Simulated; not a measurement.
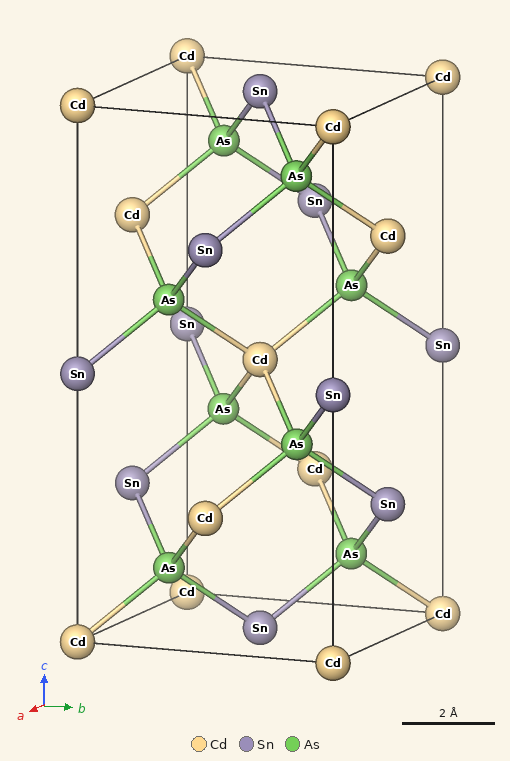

The figure gives a ball-and-stick picture of the atoms, viewed slightly off an axis. Lines trace the edges of the conventional unit cell. Cell: a = 6.10 Å, b = 6.10 Å, c = 12.00 Å, α = 90.00°, β = 90.00°, γ = 90.00°.

Starting structure: a structure listed in the Materials Project. Earlier steps of the study may have refined or changed the cell and positions. A calculation with the program used it as input.

**Give a description of the structure.**

The structure is one of CdSnAs2. The atoms follow space group I-42d (No. 122); the Bravais lattice is body-centred tetragonal. The prototype is chalcopyrite. Counting shared atoms by their share gives 4 Cd, 4 Sn, 8 As, or 16 atoms. The coordination shell of Cd holds four As in a tetrahedral arrangement at about 2.6 Å. Each Sn has four As in a tetrahedral arrangement at about 2.6 Å. Each As atom has two Cd and two Sn in a tetrahedral arrangement (about 2.6 Å to Cd, 2.6 Å to Sn) around it. The bonds build a three-dimensional framework.

Run with DFT PBEsol, scalar-relativistic, plane waves, PAW and these settings: a 420 eV plane-wave basis, k-points about 0.18 Å⁻¹ apart, Gaussian smearing of 0.01 eV, no spin polarisation.

**Does it come out as a metal, or with a gap?**

A semiconductor at this level, with a gap of 0.02 eV, indirect.

**Predict the Bader charges.**

Cd +0.43 e; Sn +0.72 e; As -0.58 e.

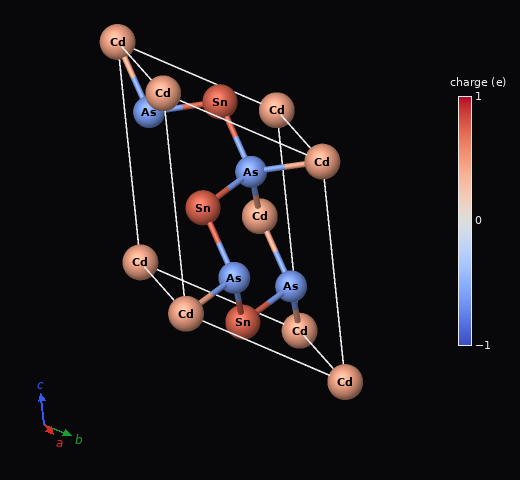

The atoms coloured by those charges. The run's cell of 8 atoms is drawn in a reduced setting, so axes and origin can differ from the first picture.

**Can this geometry be taken as optimised?**

Yes. All forces vanish to within 0.01 eV/Å. The pressure is 0.0 GPa, close to zero.

Run time: a run of the PBEsol single point behind this (8 atoms in its input) needed 4.5 min of wall time on 2 threads of AMD EPYC 7R43 (Zen 3), with a peak memory of 2 GiB. Command: `dft run input.yaml --threads 2 --pin off --max-ram 5120MiB --backend cpu --events-out ev --progress --plain --runs-dir out`. The host was shared, and the program was a development build.
